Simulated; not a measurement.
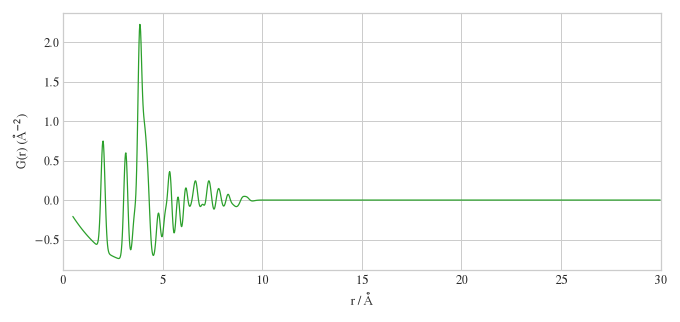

Computed X-ray G(r), with each pair weighted by the product of the atomic numbers (X-ray weights at Q = 0) and a uniform peak width σ = 0.10 Å, for spherical particles of Cl with the bulk structure: the bulk G(r) is multiplied by the envelope of a sphere of diameter D, 1 − 3r/2D + r³/2D³, with no surface relaxation. The number density is 0.0358 atoms per Å³. Structure used: the end point of a relaxation with DFT, r2SCAN, plane waves (500 eV) with PAW, scalar-relativistic.

### How large are the particles?

About 10 Å (1.0 nm): the signal vanishes at r = D, fading from view somewhat earlier.

### Roughly how many atoms does one particle hold?

About 19 (number density 0.0358 Å⁻³ times πD³/6).

The r2SCAN relaxation behind this (4 atoms in its input) took 67 s of wall time on one thread of Intel Xeon Platinum 8259CL (Skylake/Cascade Lake). The host was shared with other jobs. The program was a development build.
